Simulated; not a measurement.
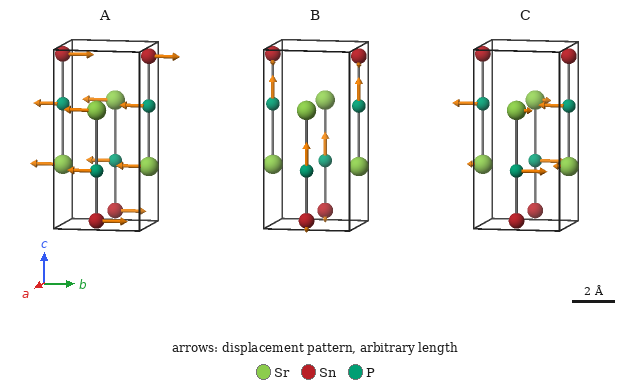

Modes of a crystal of SrSnP, space group P4/nmm (No. 129), at the zone centre (one member of each degenerate set). The orange arrows are the displacements of the atoms (eigenvector over the root of the mass), of arbitrary overall length and sign. The picture is a ball-and-stick view of the cell of the calculation, seen slightly off an axis. Only the shorter bonds are drawn.

The calculation used DFT LDA, scalar-relativistic, plane waves, PAW.

The frequencies depend somewhat on the k-mesh and the smearing.

Q: Give the symmetry species and the selection rules of each.

A: A is E_u, infrared-active by symmetry (49 cm⁻¹). B is A₂u, infrared-active by symmetry (326 cm⁻¹). C is E_g, Raman-active by symmetry (218 cm⁻¹). The crystal has a centre of inversion, so no mode is both. In a metal the free carriers screen the infrared response.

Cost: a run of the LDA phonon calculation behind this needed 4.9 min (wall time) on 2 threads of Intel Xeon at 2.5 GHz (Skylake/Cascade Lake), with a peak memory of 1.7 GiB. The host was shared, and the program was a development build.
